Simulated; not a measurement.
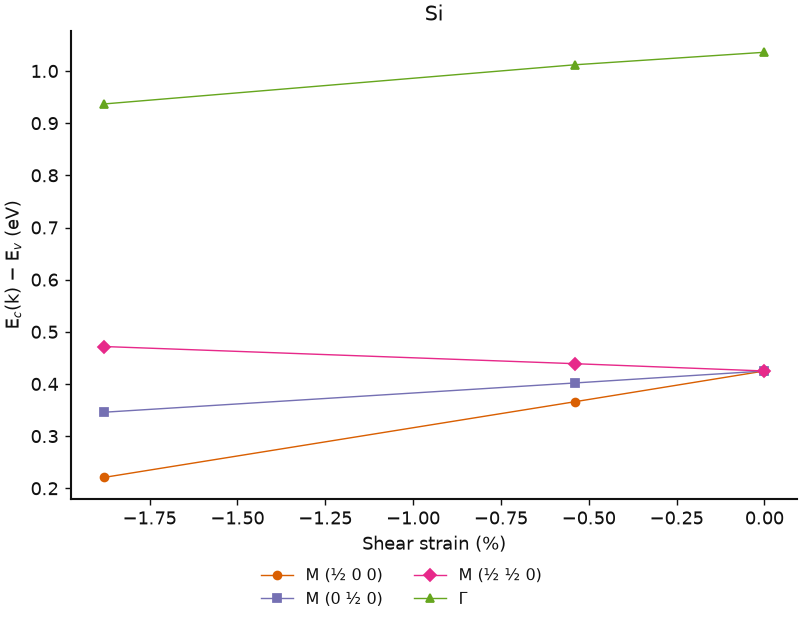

Lowest conduction level at each named k point, counted from the valence-band top at Γ.

System: hexagonal-diamond (lonsdaleite-type) Si, space group P6_3/mmc (No. 194), 4 atoms in the cell, relaxed with r2SCAN; unstrained, a = 3.832 Å, c = 6.341 Å (hexagonal axes). The cell is sheared in the xy plane (engineering strain), and the atoms are relaxed again with r2SCAN. Points keep the names of the unstrained cell; those that the strain makes unlike carry their reduced coordinates. PBE, built-in PAW set, no spin polarisation, no spin-orbit coupling, 12×12×4 k mesh, 420 eV cutoff, Fermi-Dirac smearing of 0.02 eV.

### How does the strain split the M points of the conduction band?

Unstrained, the M points are equivalent. At −1.88 % the lowest conduction level is 0.22 eV at M (½ 0 0), 0.35 eV at M (0 ½ 0) and 0.47 eV at M (½ ½ 0) above the valence top, a splitting of 0.25 eV, or 134 meV for each 1 % of strain on average.

The values:
| strain | M (½ 0 0) (eV) | M (0 ½ 0) (eV) | M (½ ½ 0) (eV) | Γ (eV) |
| --- | --- | --- | --- | --- |
| −1.88 % | 0.22 | 0.35 | 0.47 | 0.94 |
| −0.54 % | 0.37 | 0.40 | 0.44 | 1.01 |
| 0 % | 0.43 | 0.43 | 0.43 | 1.04 |

The strain splits the twofold valence top at Γ, and levels count from its highest part. LDA, GGA and most meta-GGA functionals understate gaps. The cell comes from a database of computed structures, and whether it is the stable form of this composition wasn't checked.

Run times: 3 timed runs behind this (PBE single point; inputs of 4 atoms) needed 1.4 to 7 s of wall time each, on 4 threads of Arm Neoverse N1 or Arm Neoverse V1. Launch command of the longest: `dft run input.yaml --threads 4 --pin off --max-ram 3686MiB --backend cpu --events-out ev --progress --plain --runs-dir out`. The hosts were shared with other jobs. The program was a development build.
